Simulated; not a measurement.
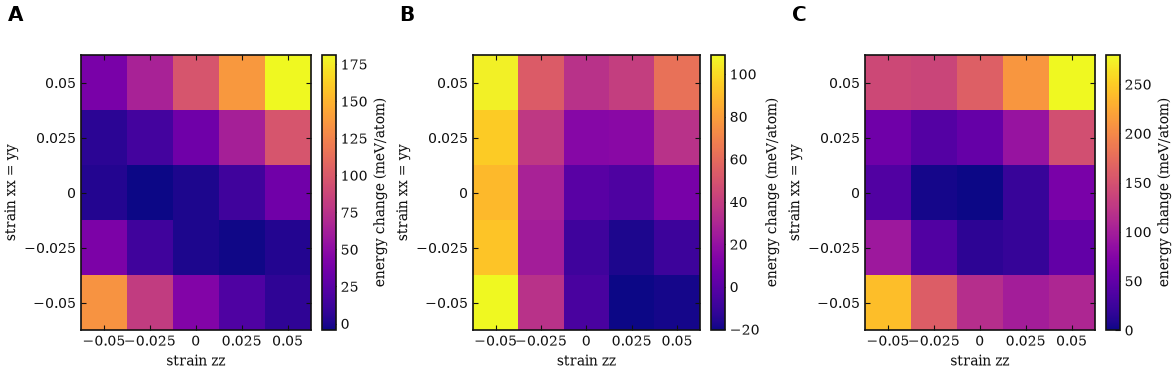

Each panel shows the map of the energy change over strain zz and strain xx = yy for one of these solids: CuPd, Pm-3m (No. 221), 13.3 Å³/atom; HgBr, I4/mmm (No. 139), 30.2 Å³/atom; TiOs, Pm-3m (No. 221), 14.6 Å³/atom.

Calculation: biaxial strain in the xy plane and strain along z of a crystal, fractional coordinates fixed, by plane-wave density functional theory with PAW datasets, free energies less that of the undisturbed cell, pressure positive in compression. Level: PBEsol, no spin polarisation.

> Match the panels to the solids.

A is CuPd (energy change from −4 meV/atom to 181 meV/atom); B is HgBr (energy change from −20 meV/atom to 109 meV/atom); C is TiOs (energy change from 0 meV/atom to 280 meV/atom).

For CuPd, limits of the calculation: reference crystal is not relaxed.

For HgBr, limits of the calculation: reference crystal is not relaxed.

For TiOs, limits of the calculation: reference crystal is not relaxed.

Run times: 72 of the runs behind this (PBEsol single point; inputs of 2 to 4 atoms) took 3.6 to 18 s of wall time each (median 11 s), on one thread of Arm Neoverse V1. The hosts were shared, so the times are rough. The program was a development build.
